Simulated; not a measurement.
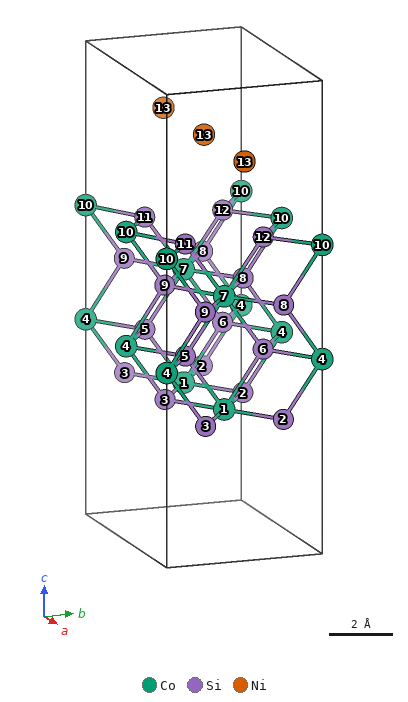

Figure 1. The structure as given in the input (ball-and-stick view of the 2 × 1 repeat of the cell, with the vacuum cut short, seen slightly off an axis; atoms are numbered from 1 in the order of the input). An atom can appear more than once, as a periodic image.

**Co4NiSi8: single-point calculation (part 1 of 2)**

Co4NiSi8 (slab, 13 atoms in the cell), computed with DFT PBEsol, scalar-relativistic, plane waves, PAW, spin-polarised.

The structure derives from an entry of the Crystallography Open Database. It belongs to a series of runs on one base structure; here: Ni lifted by +3.00 A from its best place. Figures and captions count atoms from 1; the log counts them from 0 in places.

### Output
```
Engine: dft, aarch64-unknown-linux-gnu
Pseudopotentials: kind: paw
Pseudopotential: Co, paw, valence charge 17, recommended cutoff 420 eV (normal), Co.paw
Pseudopotential: Si, paw, valence charge 4, recommended cutoff 420 eV (normal), Si.paw
Pseudopotential: Ni, paw, valence charge 18, recommended cutoff 420 eV (normal), Ni.paw
Functional definition: PBEsol
  exchange = pbesol_x
  correlation = pbesol_c
Crystal: 13 atoms, lattice volume = 491.623 Å³
Basis set: ecut = 420 eV, 9615 PW (Γ), exchange–correlation on 54×72×360 points (8 copies of the dense FFT grid, shifted against one another)
Bands: 73, of which v1, the nominal top of the filled ones, is band 59 counted from 1 (58 counted from 0)
Symmetry: 4 space group operations
k-points: 20 of 48
Non-local potential: Co, projectors of the file, l = 0: 3, l = 1: 2, l = 2: 3, l = 3: 1
Non-local potential: Si, projectors of the file, l = 0: 2, l = 1: 2, l = 2: 2
Non-local potential: Ni, projectors of the file, l = 0: 3, l = 1: 2, l = 2: 3, l = 3: 1
PAW form: soft (Blöchl's): semilocal exchange-correlation on the pseudo side does not see the compensation charge
PAW frozen core: Co, regenerated for the run's functional, and the local potential with it (the file was generated under x = pbe(κ = 0.804, μ = 0.2195149727645171), c = pbe(β = 0.06672455060314922))
PAW frozen core: Si, regenerated for the run's functional, and the local potential with it (the file was generated under x = pbe(κ = 0.804, μ = 0.2195149727645171), c = pbe(β = 0.06672455060314922))
PAW frozen core: Ni, regenerated for the run's functional, and the local potential with it (the file was generated under x = pbe(κ = 0.804, μ = 0.2195149727645171), c = pbe(β = 0.06672455060314922))
PAW one-centre angular grid: Co, 590 points (default); XC on 64 Gauss nodes
PAW one-centre angular grid: Si, 110 points (default); XC on 64 Gauss nodes
PAW one-centre angular grid: Ni, 590 points (default); XC on 64 Gauss nodes
Starting moments: Σ|m| = 2 μB on 1 of 13 sites
Initial wavefunctions: pseudopotential atomic-orbital guess
Functional: x = pbesol(κ = 0.804, μ = 0.12345679012345678), c = pbesol(β = 0.046)
SCF iter   1: F=—  HF=-31141.009566 eV  |F-HF|=—  |Δ(HF+E_count)|=         —  Δρ=2.25e-2 (↑2.00e-2 ↓2.25e-2)  dr2=4.22e1  dr2_m=1.69e-1  M=1.582 μB ∫|m|=1.692 μB  β_m=1.00  ethr=3.10e-3  p=0.000 e·Å  D=9.64e-7 V/Å  ΔV_dip=-0.00 eV  dr2_dipole=9.14e0  V_vac-E_F(+/−)=6.86/6.86 eV  ⟨swp⟩=10.3  Hψ=15408  notcnv=0  defer=20
Mixer restart at iter 1: flushing history
efield: sawtooth ramp at fractional position 0.0004 (placed from the atoms, in the widest stretch of the axis that holds none; the zero of the levels goes with the place), width 0.0400; the density the first Hamiltonian is built on has a dipole p = 0.000 e·Å; the dipole correction subtracts the counter field D = 9.64e-7 V/Å, which shifts the + side's vacuum level by -0.00 eV against the − side's; the planar-averaged density in the ramp window peaks in size at 4.6e-6 e/Å³
preconditioner: auto → LDOS  [metal: Δε(μ)=0.004 eV  Ē_g=6.206 eV  σ=0.100 eV  W_gap=0.02  n_scr=88 (ndim 8)  ℏωp=14.8 eV  f_vac=0.535  D(μ)=22.67/eV (n_scr^D=188)]
spin=Collinear: LDOS preconditioning applied to the charge; magnetization (m = ρ↑ − ρ↓) channel mixes plain (no charge-response kernel on spin).
SCF iter   2: F=—  HF=-31139.558865 eV  |F-HF|=—  |Δ(HF+E_count)|=    1.45e0  Δρ=1.21e-2 (↑9.97e-3 ↓1.21e-2)  dr2=5.36e0  dr2_m=1.16e-1  M=1.472 μB ∫|m|=1.577 μB  β_m=0.39  ethr=3.10e-3  p=0.041 e·Å  D=1.50e-2 V/Å  ΔV_dip=-0.37 eV  dr2_dipole=8.96e-1  V_vac-E_F(+/−)=5.57/5.94 eV  ⟨swp⟩=3.3  Hψ=5218  notcnv=0  defer=252
density mixer auto → msr1: a metal under ldos (density of states about μ 1.86 of a free-electron gas's, 88 screened modes)
SCF iter   3: F=—  HF=-31144.356435 eV  |F-HF|=—  |Δ(HF+E_count)|=    4.80e0  Δρ=9.62e-3 (↑5.65e-3 ↓9.62e-3)  dr2=6.30e-1  dr2_m=1.27e-1  M=1.261 μB ∫|m|=1.381 μB  β_m=0.48  ethr=3.10e-3  p=0.053 e·Å  D=1.96e-2 V/Å  ΔV_dip=-0.48 eV  dr2_dipole=3.08e-2  V_vac-E_F(+/−)=4.81/5.29 eV  ⟨swp⟩=3.3  Hψ=5049  notcnv=0  defer=249
SCF iter   4: F=—  HF=-31145.772029 eV  |F-HF|=—  |Δ(HF+E_count)|=    1.42e0  Δρ=6.37e-3 (↑3.10e-3 ↓6.37e-3)  dr2=1.43e-1  dr2_m=6.79e-2  M=1.288 μB ∫|m|=1.381 μB  β_m=0.74  ethr=5.34e-4  p=0.047 e·Å  D=1.72e-2 V/Å  ΔV_dip=-0.42 eV  dr2_dipole=1.13e-2  V_vac-E_F(+/−)=4.74/5.17 eV  ⟨swp⟩=2.3  Hψ=5016  notcnv=0  defer=238
SCF iter   5: F=—  HF=-31146.640153 eV  |F-HF|=—  |Δ(HF+E_count)|=   8.68e-1  Δρ=3.11e-3 (↑2.46e-3 ↓3.11e-3)  dr2=1.30e-1  dr2_m=1.22e-2  M=1.308 μB ∫|m|=1.389 μB  β_m=0.80  ethr=1.21e-4  p=0.062 e·Å  D=2.28e-2 V/Å  ΔV_dip=-0.56 eV  dr2_dipole=5.17e-2  V_vac-E_F(+/−)=4.48/5.04 eV  ⟨swp⟩=3.6  Hψ=6817  notcnv=0  defer=231
SCF iter   6: F=—  HF=-31146.653496 eV  |F-HF|=—  |Δ(HF+E_count)|=   1.33e-2  Δρ=2.47e-3 (↑1.45e-3 ↓2.47e-3)  dr2=3.33e-2  dr2_m=7.80e-3  M=1.269 μB ∫|m|=1.346 μB  β_m=0.77  ethr=1.10e-4  p=0.072 e·Å  D=2.64e-2 V/Å  ΔV_dip=-0.65 eV  dr2_dipole=5.35e-3  V_vac-E_F(+/−)=4.35/5.00 eV  ⟨swp⟩=2.4  Hψ=4692  notcnv=0  defer=230
SCF iter   7: F=—  HF=-31146.650685 eV  |F-HF|=—  |Δ(HF+E_count)|=   2.81e-3  Δρ=1.05e-3 (↑8.08e-4 ↓1.05e-3)  dr2=8.97e-3  dr2_m=5.53e-4  M=1.278 μB ∫|m|=1.359 μB  β_m=0.74  ethr=2.83e-5  p=0.082 e·Å  D=3.03e-2 V/Å  ΔV_dip=-0.75 eV  dr2_dipole=9.37e-5  V_vac-E_F(+/−)=4.26/5.00 eV  ⟨swp⟩=2.2  Hψ=5199  notcnv=0  defer=225
SCF iter   8: F=—  HF=-31146.651607 eV  |F-HF|=—  |Δ(HF+E_count)|=   9.23e-4  Δρ=4.40e-4 (↑3.34e-4 ↓4.40e-4)  dr2=1.48e-3  dr2_m=1.96e-4  M=1.272 μB ∫|m|=1.351 μB  β_m=0.73  ethr=7.60e-6  p=0.081 e·Å  D=2.98e-2 V/Å  ΔV_dip=-0.73 eV  dr2_dipole=8.03e-5  V_vac-E_F(+/−)=4.28/5.02 eV  ⟨swp⟩=2.2  Hψ=5281  notcnv=0  defer=223
SCF iter   9: F=—  HF=-31146.651620 eV  |F-HF|=—  |Δ(HF+E_count)|=   1.29e-5  Δρ=3.43e-4 (↑1.02e-4 ↓3.43e-4)  dr2=4.86e-4  dr2_m=1.21e-4  M=1.271 μB ∫|m|=1.350 μB  β_m=0.67  ethr=1.25e-6  p=0.082 e·Å  D=3.02e-2 V/Å  ΔV_dip=-0.74 eV  dr2_dipole=1.00e-6  V_vac-E_F(+/−)=4.28/5.02 eV  ⟨swp⟩=3.0  Hψ=5615  notcnv=0  defer=223
SCF iter  10: F=—  HF=-31146.651618 eV  |F-HF|=—  |Δ(HF+E_count)|=   2.65e-6  Δρ=1.24e-4 (↑3.89e-5 ↓1.24e-4)  dr2=7.15e-5  dr2_m=1.86e-5  M=1.273 μB ∫|m|=1.353 μB  β_m=0.84  ethr=4.12e-7  p=0.083 e·Å  D=3.05e-2 V/Å  ΔV_dip=-0.75 eV  dr2_dipole=1.70e-5  V_vac-E_F(+/−)=4.27/5.02 eV  ⟨swp⟩=2.0  Hψ=4458  notcnv=0  defer=223
SCF iter  11: F=—  HF=-31146.651656 eV  |F-HF|=—  |Δ(HF+E_count)|=   3.85e-5  Δρ=8.92e-5 (↑3.63e-5 ↓8.92e-5)  dr2=2.74e-5  dr2_m=8.19e-6  M=1.274 μB ∫|m|=1.354 μB  β_m=0.92  ethr=6.06e-8  p=0.083 e·Å  D=3.05e-2 V/Å  ΔV_dip=-0.75 eV  dr2_dipole=2.56e-6  V_vac-E_F(+/−)=4.27/5.02 eV  ⟨swp⟩=2.0  Hψ=4854  notcnv=0  defer=223
SCF iter  12: F=—  HF=-31146.651667 eV  |F-HF|=—  |Δ(HF+E_count)|=   1.06e-5  Δρ=6.15e-5 (↑3.44e-5 ↓6.15e-5)  dr2=2.68e-5  dr2_m=2.58e-6  M=1.276 μB ∫|m|=1.355 μB  β_m=0.86  ethr=2.32e-8  p=0.083 e·Å  D=3.07e-2 V/Å  ΔV_dip=-0.76 eV  dr2_dipole=3.23e-7  V_vac-E_F(+/−)=4.27/5.03 eV  ⟨swp⟩=3.0  Hψ=5566  notcnv=0  defer=223
SCF iter  13: F=—  HF=-31146.651666 eV  |F-HF|=—  |Δ(HF+E_count)|=   1.04e-6  Δρ=2.53e-5 (↑1.86e-5 ↓2.53e-5)  dr2=1.04e-5  dr2_m=3.26e-7  M=1.275 μB ∫|m|=1.355 μB  β_m=0.76  ethr=2.27e-8  p=0.083 e·Å  D=3.07e-2 V/Å  ΔV_dip=-0.76 eV  dr2_dipole=3.31e-6  V_vac-E_F(+/−)=4.27/5.03 eV  ⟨swp⟩=2.4  Hψ=5420  notcnv=0  defer=223
SCF iter  14: F=—  HF=-31146.651665 eV  |F-HF|=—  |Δ(HF+E_count)|=   9.95e-7  Δρ=8.02e-6 (↑6.41e-6 ↓8.02e-6)  dr2=6.22e-7  dr2_m=6.96e-8  M=1.275 μB ∫|m|=1.355 μB  β_m=0.75  ethr=8.79e-9  p=0.083 e·Å  D=3.06e-2 V/Å  ΔV_dip=-0.75 eV  dr2_dipole=1.31e-7  V_vac-E_F(+/−)=4.27/5.03 eV  ⟨swp⟩=2.1  Hψ=4847  notcnv=0  defer=223
SCF iter  15: F=—  HF=-31146.651665 eV  |F-HF|=—  |Δ(HF+E_count)|=   2.49e-7  Δρ=3.12e-6 (↑2.53e-6 ↓3.12e-6)  dr2=9.76e-8  dr2_m=8.07e-9  M=1.275 μB ∫|m|=1.355 μB  β_m=0.75  ethr=5.27e-10  p=0.083 e·Å  D=3.06e-2 V/Å  ΔV_dip=-0.75 eV  dr2_dipole=2.09e-9  V_vac-E_F(+/−)=4.27/5.03 eV  ⟨swp⟩=2.5  Hψ=5466  notcnv=0  defer=223
SCF iter  16: F=—  HF=-31146.651665 eV  |F-HF|=—  |Δ(HF+E_count)|=   2.13e-7  Δρ=2.05e-6 (↑1.72e-6 ↓2.05e-6)  dr2=4.09e-8  dr2_m=3.54e-9  M=1.275 μB ∫|m|=1.355 μB  β_m=0.72  ethr=8.27e-11  p=0.083 e·Å  D=3.06e-2 V/Å  ΔV_dip=-0.75 eV  dr2_dipole=6.10e-9  V_vac-E_F(+/−)=4.27/5.03 eV  ⟨swp⟩=2.4  Hψ=4912  notcnv=0  defer=223
SCF iter  17: F=—  HF=-31146.651665 eV  |F-HF|=—  |Δ(HF+E_count)|=   5.37e-8  Δρ=2.66e-6 (↑7.38e-7 ↓2.66e-6)  dr2=2.82e-8  dr2_m=8.36e-9  M=1.275 μB ∫|m|=1.355 μB  β_m=0.81  ethr=3.47e-11  p=0.083 e·Å  D=3.06e-2 V/Å  ΔV_dip=-0.75 eV  dr2_dipole=5.99e-10  V_vac-E_F(+/−)=4.27/5.03 eV  ⟨swp⟩=23.8  Hψ=27783  notcnv=0
SCF iter  18: F=-31146.651665 eV  HF=-31146.651665 eV  |F-HF|=3.76e-9  |Δ(HF+E_count)|=   7.45e-9  Δρ=7.24e-7 (↑3.99e-7 ↓7.24e-7)  dr2=5.57e-9  dr2_m=4.01e-10  M=1.275 μB ∫|m|=1.355 μB  ethr=2.39e-11  p=0.083 e·Å  D=3.06e-2 V/Å  ΔV_dip=-0.75 eV  dr2_dipole=1.64e-9  V_vac-E_F(+/−)=4.27/5.03 eV  ⟨swp⟩=9.8  Hψ=18168  notcnv=0
SCF 1 converged in 18 iterations: F = -31146.651665 eV  dr2 = 5.57e-9
  greatest PAW one-centre occupation: 1.003 electrons in one spin orbital (limit 2), on the Ni atom at site 12 (counted from 0), in its partial waves of l = 1
Symmetry: 2 space group operations
k-points: 20 of 48 (time reversal used)
Initial density: read from a saved state, or passed on in memory by an earlier SCF of this step, an earlier step, the calling program or the single point that the run made first
Starting moments: Σ|m| = 2 μB on 1 of 13 sites; this step starts from the density that it was given
Initial wavefunctions: those read from a saved state, or passed on in memory by an earlier step or the calling program
iter 1 solved again at ethr=4.72e-12 eV; its pass at ethr=8.47e-7 eV (dr2=5.57e-9 eV) is discarded
SCF iter   1: F=—  HF=-31146.651665 eV  |F-HF|=—  |Δ(HF+E_count)|=         —  Δρ=7.24e-7 (↑3.99e-7 ↓7.24e-7)  dr2=5.57e-9  dr2_m=4.01e-10  M=1.275 μB ∫|m|=1.355 μB  ethr=4.72e-12  p=0.083 e·Å  D=3.06e-2 V/Å  ΔV_dip=-0.75 eV  dr2_dipole=1.64e-9  V_vac-E_F(+/−)=4.27/5.03 eV  ⟨swp⟩=1.0  Hψ=13894  notcnv=0
efield: sawtooth ramp at fractional position 0.0004 (kept from the solve that this one continues, or follows in the run), width 0.0400; the density the first Hamiltonian is built on has a dipole p = 0.083 e·Å; the dipole correction subtracts the counter field D = 3.06e-2 V/Å, which shifts the + side's vacuum level by -0.75 eV against the − side's; the planar-averaged density in the ramp window peaks in size at 6.5e-6 e/Å³
preconditioner: auto → LDOS  [metal: Δε(μ)=0.007 eV  Ē_g=5.902 eV  σ=0.100 eV  W_gap=0.04  n_scr=88 (ndim 8)  ℏωp=14.8 eV  f_vac=0.546  D(μ)=12.61/eV (n_scr^D=88)]
spin=Collinear: LDOS preconditioning applied to the charge; magnetization (m = ρ↑ − ρ↓) channel mixes plain (no charge-response kernel on spin).
SCF iter   2: F=—  HF=-31249.920101 eV  |F-HF|=—  |Δ(HF+E_count)|=    1.03e2  Δρ=2.01e-1 (↑1.87e-1 ↓2.01e-1)  dr2=6.55e3  dr2_m=3.68e0  M=0.253 μB ∫|m|=0.330 μB  ethr=8.47e-7  p=1.544 e·Å  D=5.68e-1 V/Å  ΔV_dip=-14.00 eV  dr2_dipole=5.54e3  V_vac-E_F(+/−)=-4.69/9.31 eV  ⟨swp⟩=3.1  Hψ=29487  notcnv=0
SCF iter   3: F=—  HF=-31154.027940 eV  |F-HF|=—  |Δ(HF+E_count)|=    9.59e1  Δρ=7.22e-2 (↑2.91e-2 ↓7.22e-2)  dr2=1.25e2  dr2_m=3.41e0  M=0.077 μB ∫|m|=0.199 μB  ethr=1.01e-5  p=0.197 e·Å  D=7.23e-2 V/Å  ΔV_dip=-1.78 eV  dr2_dipole=3.50e1  V_vac-E_F(+/−)=3.07/4.85 eV  ⟨swp⟩=1.6  Hψ=22365  notcnv=0
SCF iter   4: F=—  HF=-31147.512666 eV  |F-HF|=—  |Δ(HF+E_count)|=    6.52e0  Δρ=5.13e-2 (↑9.12e-3 ↓5.13e-2)  dr2=3.02e1  dr2_m=2.55e0  M=0.247 μB ∫|m|=0.310 μB  ethr=2.85e-6  p=0.041 e·Å  D=1.50e-2 V/Å  ΔV_dip=-0.37 eV  dr2_dipole=6.29e0  V_vac-E_F(+/−)=4.53/4.90 eV  ⟨swp⟩=1.4  Hψ=14040  notcnv=0
an SCF along what the orbitals of the run's state read of its open shells (or to have them read: on a GPU, or by another smearing), with 2 of the crystal's symmetry operations given up, reached no lower state that the run goes on to. This is no proof of a minimum
WARN: The output density's exchange-correlation potential varies sharply where the density is thin. Do not read a vacuum level from v_tot or v_xc, or from such a field of the output density. On a cell that repeats whose density bears no net charge and no dipole along the vacuum's axis use v_es (v_loc + v_h of the components); under efield.dipole_correction with no amplitude use v_es + v_field, which holds any external_charges[].barrier, or the levels of the report's work_function block, which leave it out; under a non-zero efield.amplitude the vacuum is tilted and has no level; on a cell that repeats and bears such a dipole with no correction it is tilted too, and efield.dipole_correction with no amplitude gives each side of its ramp a level where efield: is served; in a cell that repeats whose density bears a net charge (total_charge, or a fill off its count) it is curved and has none; of a slab under crystal.periodic whose density bears no net charge use v_es, which has a level on each side, short of where the two are joined; of another it falls or rises all the way out and has none; of a slab beside external_charges read slab_vacuum_level instead, which it has where they leave it neutral. The grid or the basis barely resolves most such structure, and the values can differ between equally converged runs; as a rule a tighter scf.convergence.dr2_threshold does not remove it. Where the density itself ripples (under the LDA too) a higher basis.ecutwfc lessens it. The files hold the spikes' plane waves up to the density's cutoff. Files: v_tot_of_output_density and the like, and their columns of v_z.tsv (output.write_potential); v_xc_of_output_density and the like, and their columns of v_comp_z.tsv (output.write_potential_components). Measured: with its Gaussian average of σ = 0.25 Å subtracted twice, the exchange-correlation potential is over 0.1 eV at 384 of the grid points where the equally averaged density (valence and model cores) is under 1e-3 e/Å³, and 0.249 eV at the most among them, at an averaged density of 7.8e-9 e/Å³. The input density's (outcome.potential() and, of a run that writes arrays, v_tot and v_xc) is over 0.1 eV, so measured, at 165 points of its own thin density, 0.191 eV at the most. See output.write_potential in the manual, Limitations
SCF converged after 18 iterations
Magnetization: 1.2753 μB (59.6377 up, 58.3623 down)
Absolute magnetization: 1.3574 μB (∫|ρ↑−ρ↓|, with the PAW one-centre terms)
Spin contamination: 0.1714 ħ² per cell (⟨S²⟩ above its minimum at these occupations)
Per-site moments (μB) at R_I (Å): [(0.011914795337354263, 0.9489081612234918), (0.0022816116094723947, 0.9489081612234918), (0.0022816116094725378, 0.9489081612234918), (0.0013457784254122644, 0.9489081612234916), (-0.0006091032776448874, 0.9435228785171512), (-0.0006091032776447513, 0.9435228785171512), (0.011481159699705024, 0.9385749736823396), (0.001221184518763661, 0.9444453153185899), (0.0012211845187637413, 0.9444453153185899), (0.017027559709225152, 0.9444453153185899), (0.004656980356473504, 0.9385749736823396), (0.004656980356473679, 0.9385749736823398), (1.1706855805014218, 1.549560538515)]
Free energy (F): -31146.651665 eV
Harris-Foulkes:  -31146.651665 eV  (|F-HF|=3.76e-9)
Internal energy: -31146.588600 eV  (E = F + TS)
E sigma→0 (E₀):  -31146.620133 eV
Entropy (-TS):   -0.063065 eV (-4.851 meV/atom)
Fermi energy:    1.363933 eV
Dipole field:    D = 0.030568 V/Å  (p = 0.083050 e·Å, saw-weighted, corrected)
Work function:   Φ+ = 4.2722 eV   Φ− = 5.0253 eV
Levels:          The Fermi level and band energies are counted from a zero that moves with the ramp; work functions are not
```

Cost: the PBEsol single point behind this (13 atoms in its input) needed 5.1 min of wall time on 4 threads of Arm Neoverse V2, with a peak memory of 3.2 GiB. The command was `dft run input.yaml --threads 4 --pin off --max-ram 10240MiB --backend cpu --events-out ev --progress --plain --runs-dir out`. The host was shared, so the time is rough. The program was a development build.
